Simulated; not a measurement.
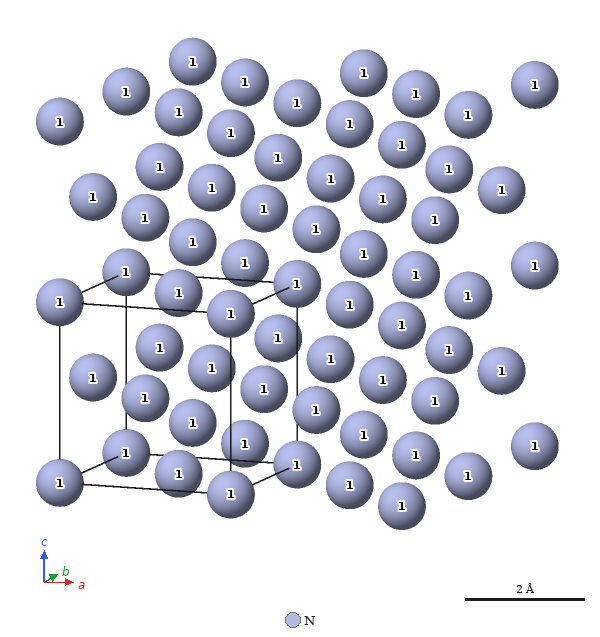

This is a symmetric starting cell of N. A ball-and-stick model of the conventional cell (4 times the calculation's cell), repeated 2 × 2 × 2 with one cell outlined, seen slightly off an axis. Lengths and directions refer to the drawn axes.

Method: DFT PBE, scalar-relativistic, plane waves, PAW. Settings: plane-wave cutoff 420 eV; k-point mesh 22 × 22 × 22; occupations gaussian; smearing width 0.1 eV; no spin polarisation.

Change: All lengths are scaled by +1.1 % (volume +3.4 %), the atoms keeping their fractional coordinates. No relaxation follows. The starting cell wasn't computed here and needn't be at equilibrium, so the pressure needn't be due to the change alone.

The input:
```yaml
crystal:
  lattice:
    - [0.0, 1.5710248094, 1.5710248094]
    - [1.5710248094, 0.0, 1.5710248094]
    - [1.5710248094, 1.5710248094, 0.0]
  atoms:
    - { symbol: "N", position: [0.0, 0.0, 0.0] }
basis:
  ecutwfc: 420
kpoints:
  mp_grid: { grid: [22, 22, 22] }
hamiltonian:
  xc: pbe
scf:
  occupations: { method: gaussian, width: 0.1 }
output:
  forces: true
  stress: true
  eigenvalues: true
```

### What is the effect?

The space group stays Fm-3m (No. 225). The pressure is −3.5 GPa (not all of it need come from the change, since the unchanged cell can be under pressure at this level too). All forces vanish by symmetry.

Cost: the PBE single point behind this took 2.6 s of wall time on one thread (processor not recorded). The program was a development build.
